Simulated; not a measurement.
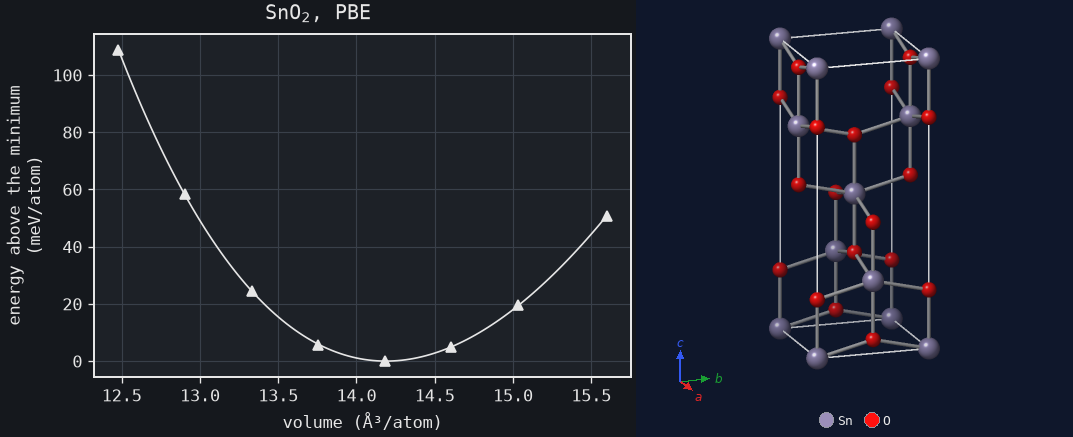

Plotted: energy above the minimum against volume for SnO₂, space group I4_1/amd (No. 141). The conventional cell is drawn beside the plot.

Starting cell:
```yaml
crystal:
  lattice:
    - [-2.02614, 2.02614, 5.18138]
    - [2.02614, -2.02614, 5.18138]
    - [2.02614, 2.02614, -5.18138]
  atoms:
    - { symbol: Sn, position: [0.75000, 0.25000, 0.50000] }
    - { symbol: Sn, position: [0.00000, 0.00000, 0.00000] }
    - { symbol: O, position: [0.79759, 0.79759, 0.00000] }
    - { symbol: O, position: [0.95241, 0.45241, 0.50000] }
    - { symbol: O, position: [0.20241, 0.20241, 0.00000] }
    - { symbol: O, position: [0.54759, 0.04759, 0.50000] }
```

How it was computed, with an electronic-structure code: third-order Birch-Murnaghan fit to density functional energies at scaled volumes of the given relaxed cell, shape and atoms relaxed at each volume (as far as symmetry leaves them free); energies count from the fitted minimum; plane waves with PAW datasets, Γ-centred k mesh. Level: PBE, no spin polarisation.

- wave cutoff: 420 eV
- k mesh: 10×10×10
- occupations: Gaussian
- smearing width: 0.02 eV

From this curve and the settings, what does the calculation give for the pressure and gap on the k mesh at the same points?

The pressure falls from 22.37 GPa at volume 12.479 Å³/atom to −10.43 GPa at 15.599 Å³/atom, and changes sign near 14.18 Å³/atom. The gap on the k mesh stays open and runs from 2.366 eV at volume 12.479 Å³/atom to 0.608 eV at 15.599 Å³/atom.

```tsv
volume (Å³/atom)	pressure (GPa)	gap on the k mesh (eV)
12.479	22.37	2.366
12.904	15.74	2.115
13.330	9.79	1.851
13.755	4.55	1.587
14.181	0.02	1.321
14.606	-3.81	1.076
15.031	-7.02	0.856
15.599	-10.43	0.608
```

Limits of the calculation: a crossing between the sampled k points may be missed.

Wall times with 6 atoms in the input, where recorded: PBE fixed-volume relaxation (7 runs), 65 s to 2.4 min each; PBE cell relaxation, 2.7 min. They ran on one thread of Arm Neoverse V1. Launch command: `dft run input.yaml --threads 1 --pin off --max-ram 2560MiB --backend cpu --events-out ev --progress --plain --runs-dir out`. This isn't a like-for-like benchmark. The hosts were shared, so the times are rough. The program was a development build.
